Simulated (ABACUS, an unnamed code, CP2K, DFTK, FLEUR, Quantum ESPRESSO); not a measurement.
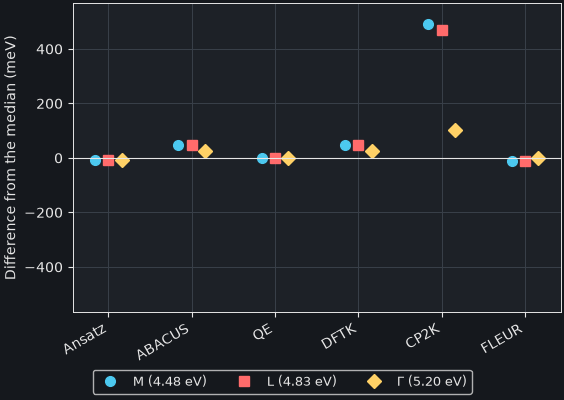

Lowest conduction level at each named k point, counted from the valence-band top at Γ, for C, space group P6_3/mmc (No. 194), 8 atoms in the cell; a = 2.522 Å, c = 8.237 Å (hexagonal axes). Six programs ran PBE (no spin polarisation, no spin-orbit coupling) on the same cell and 12×12×4 k mesh. The plot shows each result less the median of the plane-wave and all-electron runs, which the legend gives.

How well do the programs agree?

The plane-wave and all-electron programs (unnamed code, Quantum ESPRESSO, DFTK, ABACUS and FLEUR) agree within 60 meV at these points. CP2K departs by up to +493 meV (at M).

| program | kind | valence electrons | M (eV) | L (eV) | Γ (eV) |
| --- | --- | --- | --- | --- | --- |
| unnamed code | plane waves | 32 | 4.469 | 4.827 | 5.190 |
| ABACUS | plane waves | 32 | 4.525 | 4.882 | 5.220 |
| Quantum ESPRESSO | plane waves | 32 | 4.476 | 4.834 | 5.196 |
| DFTK | plane waves | 32 | 4.525 | 4.881 | 5.220 |
| CP2K | local basis | 32 | 4.969 | 5.305 | 5.298 |
| FLEUR | all-electron | – | 4.466 | 4.824 | 5.196 |

Settings. Unnamed-code PAW, 420 eV cutoff, Fermi-Dirac smearing of 0.05 eV (unnamed code). PseudoDojo NC SR 0.4.1 PBE standard, 1116 eV cutoff, Fermi-Dirac smearing of 0.05 eV (ABACUS 3.10.1). SSSP 1.3 efficiency PBE, 748 eV cutoff, Fermi-Dirac smearing of 0.05 eV (Quantum ESPRESSO). dojo.nc.sr.pbe.v0_4_1.standard.upf (PBE), 1116 eV cutoff, Fermi-Dirac smearing of 0.05 eV (DFTK 0.8.2). POTENTIAL_UZH C GTH-PBE-q4; TZVP-MOLOPT-PBE-GTH basis, Gaussian smearing of 0.011 eV (CP2K 2026.2). all-electron, Fermi-Dirac smearing of 0.05 eV (FLEUR MaX-R8.1 (later development tree)).

LDA, GGA and most meta-GGA functionals understate gaps. This is a hexagonal form of diamond, not graphite. CP2K: the basis of atomic orbitals isn't converged, which shifts gaps and empty levels.

Wall times with 8 atoms in the input: PBE single point in the unnamed code, 1.6 s on 4 threads. The times give a sense of scale. The hosts were shared, so the times are rough. The unnamed code was a development build. Quantum ESPRESSO was version 7.5.
